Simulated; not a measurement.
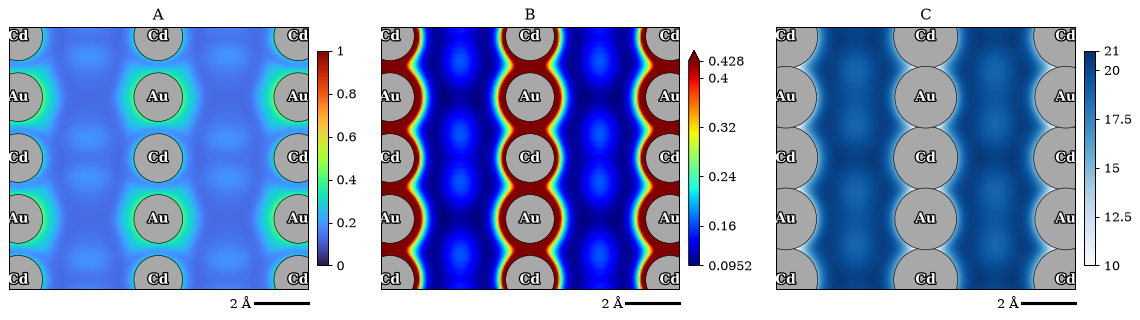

CdAu: 3 fields on the (100) plane of the conventional cell, with unlabelled colour scales. Grey discs cover the atomic cores.

Space group R-3m; computed pressure about 35 GPa in this cell; computed without spin polarisation.

Theory: DFT r2SCAN, scalar-relativistic, plane waves, PAW.

**Which field does each panel show? The fields are: electron localisation function, electrostatic potential energy of an electron and valence pseudo-density.**

Panel A: electron localisation function. Panel B: valence pseudo-density. Panel C: electrostatic potential energy of an electron (low next to the atoms, rising into the space between them).

Run time: the r2SCAN single point behind this (2 atoms in its input) needed 53 s (wall time) on one thread of virtual AMD Turin (Zen 5), with a peak memory of 0.7 GiB. The host was shared, and the program was a development build.
